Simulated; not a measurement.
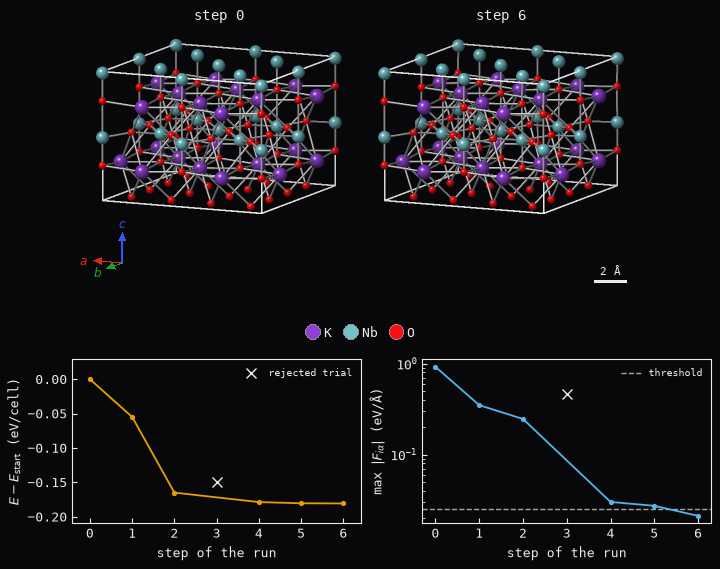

First and last geometry of a relaxation of a defect cell of composition K7Nb8O24, with the history of the run. Style: ball-and-stick. Shown: the conventional cell (2 times the calculation's cell), from a free direction. Lengths and directions refer to the drawn axes.

Case: K vacancy (site b), charge +0, atoms relaxed at the host's cell.

All numbers below come from DFT PBE, scalar-relativistic, plane waves, PAW.

The input:
```yaml
crystal:
  lattice:
    - [0.0, 0.0, -8.4411725844]
    - [7.986165282, 0.0, -4.2205862922]
    - [0.0, -7.986165282, -4.2205862922]
  atoms:
    - { symbol: K, position: [0.996747866, 0.25, 0.25] }
    - { symbol: K, position: [0.246747866, 0.25, 0.75] }
    - { symbol: K, position: [0.746747866, 0.25, 0.75] }
    - { symbol: K, position: [0.246747866, 0.75, 0.25] }
    - { symbol: K, position: [0.746747866, 0.75, 0.25] }
    - { symbol: K, position: [0.496747866, 0.75, 0.75] }
    - { symbol: K, position: [0.996747866, 0.75, 0.75] }
    - { symbol: Nb, position: [0.4878540146, 0.5, 0.5] }
    - { symbol: Nb, position: [0.9878540146, 0.5, 0.5] }
    - { symbol: Nb, position: [0.2378540146, 0.5, 0.0] }
    - { symbol: Nb, position: [0.7378540146, 0.5, 0.0] }
    - { symbol: Nb, position: [0.2378540146, 0.0, 0.5] }
    - { symbol: Nb, position: [0.7378540146, 0.0, 0.5] }
    - { symbol: Nb, position: [0.4878540146, 0.0, 0.0] }
    - { symbol: Nb, position: [0.9878540146, 0.0, 0.0] }
    - { symbol: O, position: [0.1387004081, 0.25, 0.5], spin: 0.083 }
    - { symbol: O, position: [0.6387004081, 0.25, 0.5], spin: 0.083 }
    - { symbol: O, position: [0.8887004081, 0.25, 0.0], spin: 0.083 }
    - { symbol: O, position: [0.3887004081, 0.25, 0.0], spin: 0.083 }
    - { symbol: O, position: [0.8887004081, 0.75, 0.5] }
    - { symbol: O, position: [0.3887004081, 0.75, 0.5] }
    - { symbol: O, position: [0.1387004081, 0.75, 0.0] }
    - { symbol: O, position: [0.6387004081, 0.75, 0.0] }
    - { symbol: O, position: [0.1387004081, 0.5, 0.25], spin: 0.083 }
    - { symbol: O, position: [0.6387004081, 0.5, 0.25], spin: 0.083 }
    - { symbol: O, position: [0.8887004081, 0.5, 0.75] }
    - { symbol: O, position: [0.3887004081, 0.5, 0.75] }
    - { symbol: O, position: [0.8887004081, 0.0, 0.25], spin: 0.083 }
    - { symbol: O, position: [0.3887004081, 0.0, 0.25], spin: 0.083 }
    - { symbol: O, position: [0.1387004081, 0.0, 0.75] }
    - { symbol: O, position: [0.6387004081, 0.0, 0.75] }
    - { symbol: O, position: [0.5205968033, 0.0, 0.5], spin: 0.083 }
    - { symbol: O, position: [0.0205968033, 0.0, 0.5] }
    - { symbol: O, position: [0.2705968033, 0.0, 0.0] }
    - { symbol: O, position: [0.7705968033, 0.0, 0.0], spin: 0.083 }
    - { symbol: O, position: [0.2705968033, 0.5, 0.5], spin: 0.083 }
    - { symbol: O, position: [0.7705968033, 0.5, 0.5] }
    - { symbol: O, position: [0.5205968033, 0.5, 0.0], spin: 0.083 }
    - { symbol: O, position: [0.0205968033, 0.5, 0.0] }
  host:
    lattice:
      - [3.993082641, 0.0, 0.0]
      - [0.0, 3.993082641, 0.0]
      - [0.0, 0.0, 4.2205862922]
    atoms:
      - { symbol: K, position: [0.5, 0.5, 0.506504268] }
      - { symbol: Nb, position: [0.0, 0.0, 0.0242919707] }
      - { symbol: O, position: [0.5, 0.0, 0.9725991839] }
      - { symbol: O, position: [0.0, 0.5, 0.9725991839] }
      - { symbol: O, position: [0.0, 0.0, 0.4588063934] }
basis:
  ecutwfc: 420
  xc_grid: 2
kpoints:
  mp_grid: { grid: [2, 2, 2], shift: [0.0, 0.0, 0.0] }
hamiltonian:
  xc: pbe
scf:
  occupations: { method: gaussian, width: 0.01 }
output:
  forces: true
  stress: false
  eigenvalues: true
  populations: true
  charged_corrections: { defect_position: [0.49674787, 0.25, 0.25] }
  write_density: true
  write_potential: true
  elf: true
  volumetric_format: npy
magnetization:
  spin_polarized: true
relax:
  adjacent_minimum: "off"
  f_tol: 0.025
  max_steps: 45
```

Run as
```bash
dft run input.yaml --threads 4 --pin off --max-ram 6144MiB --backend cpu --events-out ev --progress --plain --runs-dir out
```

> What do the curves and the structures tell?

It converged. The energy falls by 0.181 eV per cell of the calculation in 5 accepted moves (6 points after the start). The largest force component goes from 0.92 to 0.021 eV/Å. The line search rejected the trial step at point 3 of the run, counted from 0. The largest moves, 0.044 Å, are those of Nb8, Nb11, Nb13 and Nb15. Nb8 goes along [0 2 −3]. By element the largest moves are Nb 0.044 Å, O 0.032 Å, K 0.007 Å. The lattice vectors keep their values. Among the contacts that change: Nb11–O39 2.387 → 2.441 Å, K6–Nb15 3.570 → 3.617 Å, Nb10–O38 2.387 → 2.356 Å, K6–O32 2.831 → 2.801 Å. Bond angles that change, for instance: Nb8–O25–Nb11 167.5° → 164.5°, Nb12–O32–Nb13 180.0° → 177.3°, O17–Nb8–O36 96.2° → 98.9°.

Limits of the set-up: the k-point mesh may be coarse for a cell with partly filled bands; the periodic images lie only 8.4 Å apart, so the values are limited by the cell's size.

The PBE relaxation behind this (39 atoms in its input) needed 3.5 min of wall time on 4 threads of Arm Neoverse V1, with a peak memory of 2.3 GiB. The machine was shared, and the program was a development build.
